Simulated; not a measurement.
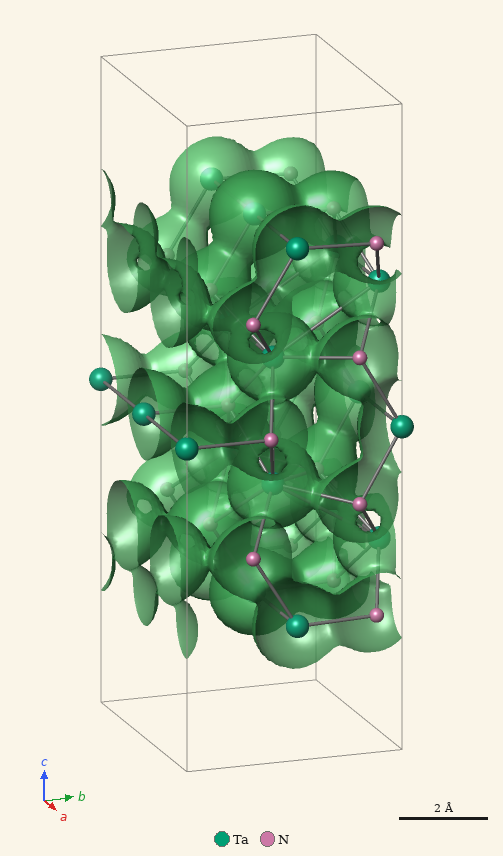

Figure. TaN (slab). Isosurface of the valence electron density at 0.5 e/Å³ (green), seen at an oblique angle. Sticks mark near contacts.

Level of theory: DFT PBE, scalar-relativistic, plane waves, PAW.

**What does this surface tell about the bonding?**

At this value the density is joined into sheets; it holds about 80 % of the electrons treated as valence (semicore included). It bridges the sampled Ta–N (1.92 Å), Ta–N (2.02 Å) and Ta–N (2.09 Å) contacts, where the density stays above the isovalue. It is pinched off along the sampled Ta–Ta (2.92 Å) contacts. On the grid the lowest density along these lines, outside the cores, is 1.1 e/Å³ (Ta–N, 1.92 Å), 0.33 e/Å³ (Ta–Ta, 2.92 Å), 0.9 e/Å³ (Ta–N, 2.02 Å) and 0.76 e/Å³ (Ta–N, 2.09 Å).

**Metal or insulator at this level of theory?**

It has no gap at the Fermi level at this level of theory.

The PBE relaxation behind this (14 atoms in its input) took 9.5 min on one thread of Intel Xeon Platinum 8488C (Sapphire Rapids), with a peak memory of 0.89 GiB. The host was shared with other jobs. The program was a development build.
